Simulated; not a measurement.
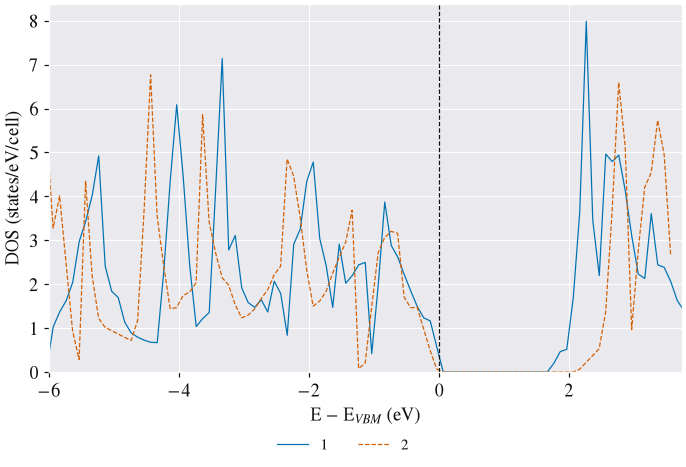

Total densities of states of MoS2, space group P-6m2, 3 atoms in the cell, by two methods on the same cell. Each is counted from its own valence-band top.

**Which curve is which? The methods: HSE06, r2SCAN.**

1 is r2SCAN; 2 is HSE06. r2SCAN gives a gap of 1.74 eV and HSE06 gives a gap of 2.13 eV.

The meshes differ, so part of the difference in shape comes from the coarser one.

Settings. r2SCAN: DFT r2SCAN, scalar-relativistic, plane waves, PAW, no spin polarisation, 12×12×2 k mesh, 500 eV cutoff, Gaussian smearing of 0.02 eV. HSE06: DFT HSE06, scalar-relativistic, plane waves, PAW, no spin polarisation, 6×6×1 k mesh, 420 eV cutoff, Gaussian smearing of 0.02 eV.

Wall times with 3 atoms in the input: r2SCAN single point, 90 s; HSE06 single point, 7.4 min. They ran on one thread of Intel Xeon at 2.7 GHz. This isn't a like-for-like benchmark. The hosts were shared, and the program was a development build.
